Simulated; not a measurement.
## Single-point calculation of ZrSiO₄

- system: ZrSiO₄ (12 atoms in the cell)
- method: DFT LDA, scalar-relativistic, plane waves, PAW, PAW set soft_1, no spin polarisation

The structure derives from an entry of the Crystallography Open Database. Figures and captions count atoms from 1; the log counts them from 0 in places.

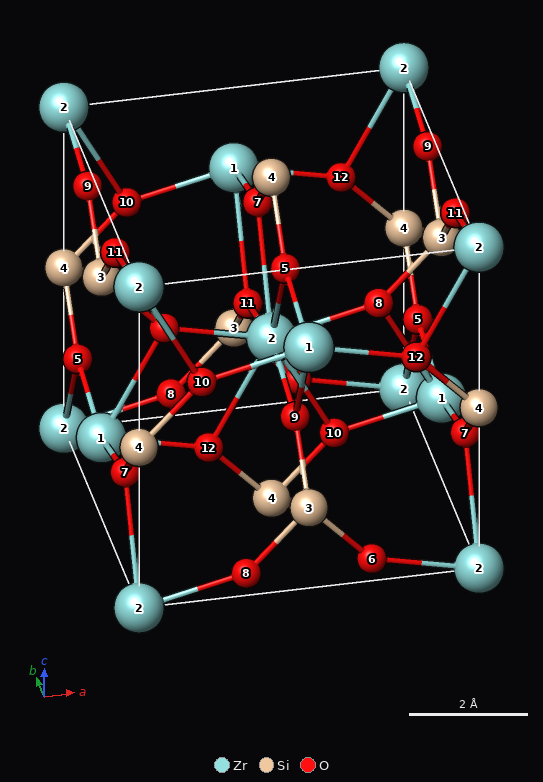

**Figure 1.** The input geometry (ball-and-stick view of the cell 2 times as large as that of the calculation, set on its symmetry axes, seen at an oblique angle; atoms are numbered from 1 in the order of the input).

### Summary

```csv
quantity,value
outcome,converged
space group (tolerance 0.01 Å),I4₁/amd (141)
electrons treated,80
free energy,−13829.4192 eV
Fermi energy,12.719 eV
gap on the k-point mesh,5.00 eV
pressure,41.20 GPa
largest force (length of the vector),0.860 eV/Å
hardware,"4 threads of Arm Neoverse V2, 24 GiB of memory available, shared host"
wall time,4.8 s (CPU time 18 s)
peak memory,0.57 GiB
```

### Remarks

Warnings of the run: the PAW datasets were made with another functional.

### The input
```yaml
crystal:
  lattice:
    - [-2.9587474885, 2.9587474885, 3.2117203987]
    - [2.9587474885, -2.9587474885, 3.2117203987]
    - [2.9587474885, 2.9587474885, -3.2117203987]
  atoms:
    - { symbol: Zr, position: [0.75, 0.25, 0.5] }
    - { symbol: Zr, position: [0.0, 0.0, 0.0] }
    - { symbol: Si, position: [0.25, 0.75, 0.5] }
    - { symbol: Si, position: [0.5, 0.5, 0.0] }
    - { symbol: O, position: [0.1344835507, 0.319091644, 0.8153919067] }
    - { symbol: O, position: [0.069091644, 0.7536997373, 0.6846080933] }
    - { symbol: O, position: [0.5036997373, 0.319091644, 0.1846080933] }
    - { symbol: O, position: [0.069091644, 0.3844835507, 0.3153919067] }
    - { symbol: O, position: [0.6155164493, 0.930908356, 0.6846080933] }
    - { symbol: O, position: [0.680908356, 0.8655164493, 0.1846080933] }
    - { symbol: O, position: [0.2463002627, 0.930908356, 0.3153919067] }
    - { symbol: O, position: [0.680908356, 0.4963002627, 0.8153919067] }
basis:
  ecutwfc: 520.0
kpoints:
  mp_grid: { grid: [6, 6, 6] }
hamiltonian:
  xc: lda
  pseudopotentials: { kind: paw, paw: { folder: soft_1 } }
scf:
  occupations: { method: gaussian, width: 0.05 }
output:
  forces: true
  stress: true
  eigenvalues: true
  write_density: true
  write_potential: true
  elf: true
  volumetric_format: npy
```

Command:
```bash
dft run input.yaml --threads 4 --pin off --max-ram 8192MiB --backend cpu --events-out ev --progress --plain --runs-dir out
```

### Output
```
Warning: [file] the record states the generating functional pbe (its physics header spells it `PBE`), which answers neither for hamiltonian.xc's functional nor for the lda family's — results may be inconsistent (PPs are generated against a specific XC)
Warning: [file] the record states the generating functional pbe (its physics header spells it `PBE`), which answers neither for hamiltonian.xc's functional nor for the lda family's — results may be inconsistent (PPs are generated against a specific XC)
Warning: [file] the record states the generating functional pbe (its physics header spells it `PBE`), which answers neither for hamiltonian.xc's functional nor for the lda family's — results may be inconsistent (PPs are generated against a specific XC)
Engine: dft, aarch64-unknown-linux-gnu
Pseudopotentials: kind: paw
Pseudopotential: Zr, paw, valence charge 12, recommended cutoff 420 eV (normal), [file]
Pseudopotential: Si, paw, valence charge 4, recommended cutoff 420 eV (normal), [file]
Pseudopotential: O, paw, valence charge 6, recommended cutoff 420 eV (normal), [file]
Functional definition: SPW92
  exchange = slater_x
  correlation = pw_c
Crystal: 12 atoms, lattice volume = 112.464 Å³
Basis set: ecut = 520 eV, 3035 PW (Γ)
Bands: 52, of which v1, the nominal top of the filled ones, is band 40 counted from 1 (39 counted from 0)
Symmetry: 16 space group operations
Space group: I41/amd (ITA 141), of the structure as read, at distance tolerance 4.8e-5 Å
k-points: 30 of 216
Non-local potential: Zr, projectors of the file, l = 0: 3, l = 1: 2, l = 2: 2, l = 3: 1
Non-local potential: Si, projectors of the file, l = 0: 2, l = 1: 2, l = 2: 1
Non-local potential: O, projectors of the file, l = 0: 2, l = 1: 2, l = 2: 1
PAW form: soft (Blöchl's): semilocal exchange-correlation on the pseudo side does not see the compensation charge
PAW frozen core: Zr, regenerated for the run's functional, and the local potential with it (the file was generated under x = pbe(κ = 0.804, μ = 0.2195149727645171), c = pbe(β = 0.06672455060314922))
PAW frozen core: Si, regenerated for the run's functional, and the local potential with it (the file was generated under x = pbe(κ = 0.804, μ = 0.2195149727645171), c = pbe(β = 0.06672455060314922))
PAW frozen core: O, regenerated for the run's functional, and the local potential with it (the file was generated under x = pbe(κ = 0.804, μ = 0.2195149727645171), c = pbe(β = 0.06672455060314922))
PAW one-centre angular grid: Zr, 590 points (default); XC on 64 Gauss nodes
PAW one-centre angular grid: Si, 110 points (default); XC on 64 Gauss nodes
PAW one-centre angular grid: O, 110 points (default); XC on 64 Gauss nodes
Initial density: superposition of atomic densities (chi_scale 0.1, normalization cell, long waves kept (reshape's long-wave potential 0.02 eV rms))
Initial wavefunctions: pseudopotential atomic-orbital guess
Functional: x = slater, c = lda
SCF iter   1: F=—  HF=-13835.134558 eV  |F-HF|=—  |Δ(HF+E_count)|=         —  Δρ=1.10e-1  dr2=1.74e1  ethr=3.10e-3  ⟨swp⟩=6.4  Hψ=6492  notcnv=0  defer=1
preconditioner: auto → Resta (q_TF=auto, 2.578 Å⁻¹)  ε∞=4.1  [insulator: Δε(μ)=5.268 eV  Ē_g=17.389 eV  σ=0.050 eV  W_gap=1.00  n_scr=42 (ndim 8)  ℏωp=30.5 eV  f_vac=0.000  D(μ)=0.00/eV (n_scr^D=0)  ε∞_Penn≈4.1]
SCF iter   2: F=—  HF=-13830.435060 eV  |F-HF|=—  |Δ(HF+E_count)|=    4.70e0  Δρ=4.65e-2  dr2=3.16e0  ethr=3.10e-3  ⟨swp⟩=3.0  Hψ=3312  notcnv=0  defer=111
SCF iter   3: F=—  HF=-13829.500987 eV  |F-HF|=—  |Δ(HF+E_count)|=   9.34e-1  Δρ=1.65e-2  dr2=3.08e-1  ethr=3.10e-3  ⟨swp⟩=3.0  Hψ=2902  notcnv=0  defer=111
SCF iter   4: F=—  HF=-13829.423903 eV  |F-HF|=—  |Δ(HF+E_count)|=   7.71e-2  Δρ=5.68e-3  dr2=2.52e-2  ethr=3.85e-4  ⟨swp⟩=2.6  Hψ=2642  notcnv=0  defer=108
SCF iter   5: F=—  HF=-13829.419276 eV  |F-HF|=—  |Δ(HF+E_count)|=   4.63e-3  Δρ=7.51e-4  dr2=8.92e-4  ethr=3.15e-5  ⟨swp⟩=2.3  Hψ=2465  notcnv=0  defer=108
SCF iter   6: F=—  HF=-13829.419206 eV  |F-HF|=—  |Δ(HF+E_count)|=   7.04e-5  Δρ=2.16e-4  dr2=5.51e-5  ethr=1.11e-6  ⟨swp⟩=2.0  Hψ=2271  notcnv=0  defer=108
SCF iter   7: F=—  HF=-13829.419192 eV  |F-HF|=—  |Δ(HF+E_count)|=   1.42e-5  Δρ=3.46e-5  dr2=1.77e-6  ethr=6.89e-8  ⟨swp⟩=2.0  Hψ=2140  notcnv=0  defer=108
SCF iter   8: F=-13829.419191 eV  HF=-13829.419191 eV  |F-HF|=9.46e-11  |Δ(HF+E_count)|=   3.11e-7  Δρ=3.89e-6  dr2=9.20e-9  ethr=1.25e-10  ⟨swp⟩=15.2  Hψ=12644  notcnv=0
SCF 1 converged in 8 iterations: F = -13829.419191 eV  dr2 = 9.20e-9
  greatest PAW one-centre occupation: 0.995 electrons in one spin orbital (limit 2), on the Zr atom at site 1 (counted from 0), in its partial waves of l = 0
SCF converged after 8 iterations
Free energy (F): -13829.419191 eV
Harris-Foulkes:  -13829.419191 eV  (|F-HF|=9.46e-11)
Internal energy: -13829.419191 eV  (E = F + TS)
E sigma→0 (E₀):  -13829.419191 eV
Fermi energy:    12.719489 eV
--- Per-component energies (eV) ---
  E_band       = -107.101892
  E_kinetic    = 2126.084884
  E_local      = -3880.170701  (includes V_loc(G=0)·N_el)
  E_nonlocal   = 643.837525
  E_hartree    = 1390.018662
  E_xc         = -1000.587778
  E_vxc        = -1208.945938  (∫ρ·V_xc dr)
  E_paw        = -7913.044665  (= ΣΔE_a)
  E_vpaw       = -567.944782  (= ΣTr[D̂ρ^β])
  E_aug_tail   = 0.001781  (compensation charges beyond the density's cutoff)
  E_ewald      = -5197.243732
  E_core_change = 1.684834  (= ΣΔE_core)
  E_smearing   = -0.000000  (= −TS)
  E_closure    = -0.000000  (closes the sum)
  Σ components = -13829.419191   (vs F -13829.419191, Δ=0.00e0)
--- Forces (eV/Å), atoms counted from 1 ---
  atom   1  Zr     0.00000000    -0.00000000     0.00000000
  atom   2  Zr     0.00000000    -0.00000000     0.00000000
  atom   3  Si     0.00000000     0.00000000     0.00000000
  atom   4  Si     0.00000000     0.00000000     0.00000000
  atom   5  O     -0.00000000     0.19901092     0.83688531
  atom   6  O     -0.19901092    -0.00000000     0.83688531
  atom   7  O      0.00000000    -0.19901092     0.83688531
  atom   8  O      0.19901092    -0.00000000     0.83688531
  atom   9  O     -0.00000000    -0.19901092    -0.83688531
  atom  10  O     -0.19901092    -0.00000000    -0.83688531
  atom  11  O     -0.00000000     0.19901092    -0.83688531
  atom  12  O      0.19901092    -0.00000000    -0.83688531
  max |Σ_I F_I| component: 5.55e-16 eV/Å
--- Stress (GPa, compression-positive) ---
       60.384694      -0.000000       0.000000
       -0.000000      60.384694       0.000000
        0.000000       0.000000       2.834162
  P = ⅓ Tr σ = 41.2012 GPa (412.012 kbar)
--- Band table (eV; the first three rows and the last of 30) ---
  k-point 0: bands = ["-36.1451", "-36.0651", "-15.2799", "-15.2799", "-14.8158", "-14.8158", "-14.5601", "-14.4329", "-9.5050", "-8.3131", "-7.7030", "-7.4180", "-6.1208", "-6.1208", "-5.5175", "-5.5175", "2.2709", "3.3718", "3.4646", "4.0352", "4.0352", "4.3691", "4.9055", "4.9876", "6.3038", "7.0045", "7.1356", "7.1356", "7.8898", "7.8898", "8.0191", "8.0191", "8.7652", "8.8865", "9.0388", "9.0388", "9.4201", "9.8751", "10.0033", "10.0033", "16.0732", "16.5478", "16.7079", "16.7272", "16.7272", "16.9394", "16.9704", "16.9704", "18.3129", "19.4524", "20.2700", "20.2700"]
  k-point 1: bands = ["-36.1397", "-36.0705", "-15.2776", "-15.2597", "-14.8989", "-14.8638", "-14.5223", "-14.3890", "-9.3011", "-8.2635", "-7.5685", "-7.3618", "-6.2873", "-6.2474", "-5.7740", "-5.6771", "2.6093", "3.6767", "3.6770", "3.8516", "3.9088", "4.9856", "5.1699", "5.4122", "5.9888", "6.4844", "6.8494", "7.2685", "7.8004", "7.8520", "7.8769", "8.0161", "8.5759", "8.9076", "9.0018", "9.1364", "9.2566", "9.7305", "9.7870", "9.8407", "15.7655", "16.2306", "16.5606", "16.6918", "16.7113", "16.7986", "17.2500", "17.4878", "18.3061", "19.3048", "20.1332", "20.3837"]
  k-point 2: bands = ["-36.1251", "-36.0851", "-15.2525", "-15.1991", "-15.0501", "-14.9773", "-14.4380", "-14.3449", "-8.7782", "-8.1562", "-7.1986", "-7.1926", "-6.6399", "-6.5501", "-6.3709", "-6.0991", "3.4189", "3.9157", "4.0059", "4.2526", "4.4457", "5.3908", "5.6472", "5.8076", "5.9310", "5.9457", "6.1416", "7.0761", "7.4253", "7.4861", "7.7020", "8.2755", "8.2915", "8.8120", "8.8129", "9.0466", "9.0497", "9.4307", "9.4563", "9.5138", "15.2213", "15.8516", "16.3965", "16.4241", "16.5677", "17.1782", "17.3636", "18.2332", "18.5121", "19.3893", "19.9178", "20.4040"]
  k-point 29: bands = ["-36.1050", "-36.1050", "-15.3458", "-15.3458", "-14.7597", "-14.7597", "-14.5153", "-14.5153", "-8.8198", "-8.8198", "-7.6567", "-7.6567", "-5.8950", "-5.8950", "-5.7514", "-5.7514", "2.4747", "2.4747", "4.3487", "4.3487", "4.9745", "4.9745", "5.8107", "5.8107", "6.8092", "6.8092", "6.8675", "6.8675", "7.0378", "7.0378", "7.4923", "7.4923", "8.2108", "8.2108", "8.6531", "8.6531", "8.8660", "8.8660", "10.0273", "10.0273", "17.1094", "17.1094", "17.1610", "17.1610", "17.2124", "17.2124", "17.6078", "17.6078", "18.6513", "18.6513", "19.4955", "19.4955"]
```

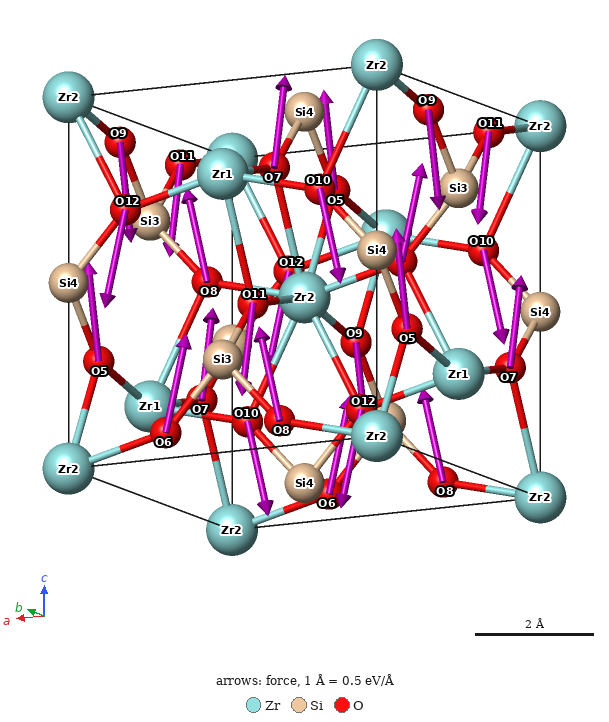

**Figure 2.** Forces on the atoms as pink arrows (ball-and-stick view of the cell 2 times as large as that of the calculation, set on its symmetry axes, seen at an oblique angle; atoms are numbered from 1 in the order of the input). The largest act on all 8 O atoms (0.86 eV/Å). The geometry is not a stationary point of this energy.

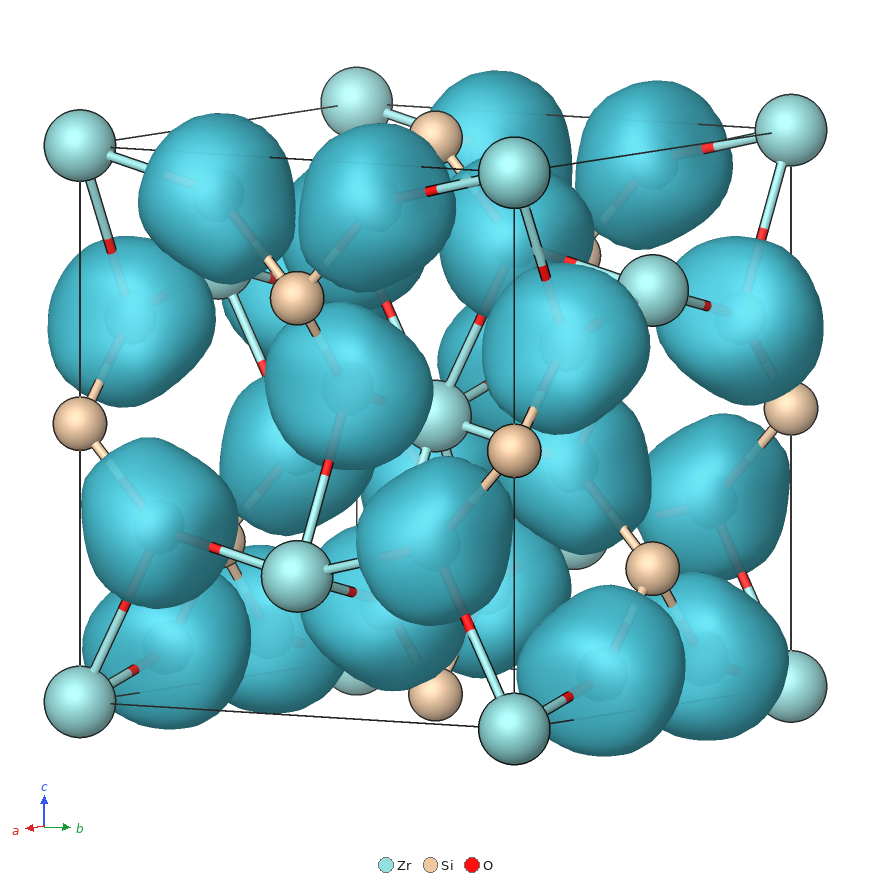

**Figure 3.** Isosurface of the electron localisation function at 0.6 (cyan), seen at an oblique angle. Core shells and regions of very low density are left out. Sticks mark near contacts. The outline is the cell set on symmetry axes. Along the contacts the grid gives the following. Zr–O (1.92 Å): the ELF peaks at about 0.80 in the valence shell of O, 0.6 Å from its nucleus, and drops to about 0.25 between the two atoms. The fields are those of the smooth PAW valence density.

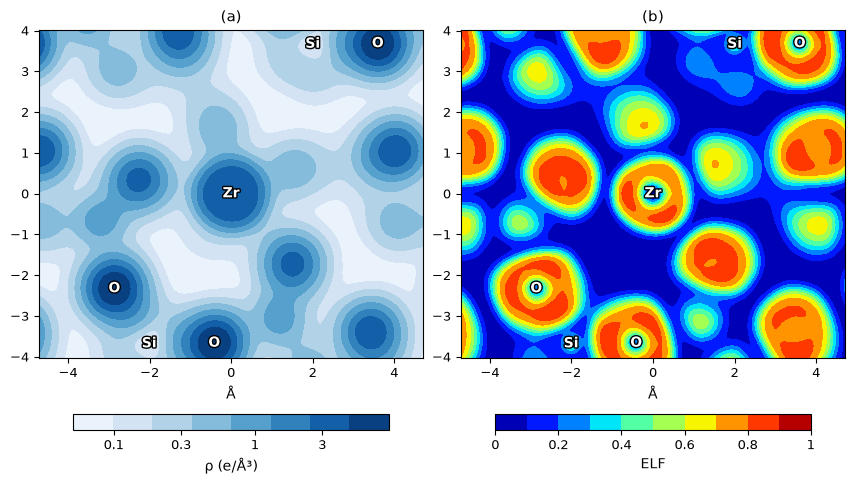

**Figure 4.** (a) valence pseudo-density; (b) electron localisation function on the (111) plane of the conventional cell. The section cuts through Zr, Si and O sites. Si–O (1.59 Å): ρ is about 1.3 e/Å³ halfway; the ELF peaks at about 0.85 between the atoms, which marks a polar covalent bond. Away from the nuclei the density in this plane falls to 0.05 e/Å³ at its lowest. The strong features right at Zr lie inside the PAW spheres (semicore, d or f shells) and say nothing about bonding.
